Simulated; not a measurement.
System MoN (space group P6_3/mmc, No. 194); source of the atomic positions: the geometry relaxed with DFT PBE, scalar-relativistic, plane waves, PAW.

Space group P6_3/mmc (No. 194). a = 2.859 Å, b = 2.859 Å, c = 5.685 Å, α = 90.00°, β = 90.00°, γ = 120.00°
```csv
atom,site,symmetry,x,y,z
Mo,2a,-3m.,0.0000,0.0000,0.0000
N,2d,-6m2,0.6667,0.3333,0.2500
```

Describe the stacking along c, with columns A (0, 0), B (1/3, 2/3), C (2/3, 1/3) of the hexagonal mesh.

Mo(A) – N(C) – Mo(A) – N(B) (four layers in 5.68 Å).

N layers alone: CB, the hexagonal close-packed type.

Mo: two octahedral sites, counted in one hexagonal cell.

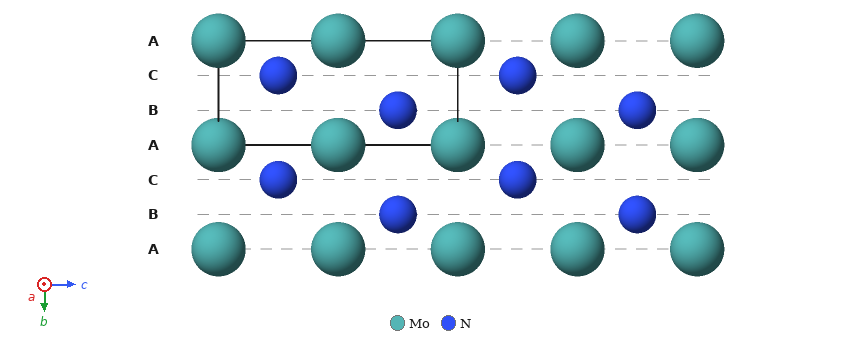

Projection along an edge of the hexagonal mesh, stacking direction c to the right. The dashed lines mark the three columns A (0, 0), B (1/3, 2/3) and C (2/3, 1/3). The sequence starts with the first layer at or above the cell's origin.

Cost: the PBE cell relaxation behind this (4 atoms in its input) took 35 s of wall time on one thread of Intel Xeon 6975P-C (Granite Rapids). The host was shared, and the program was a development build.
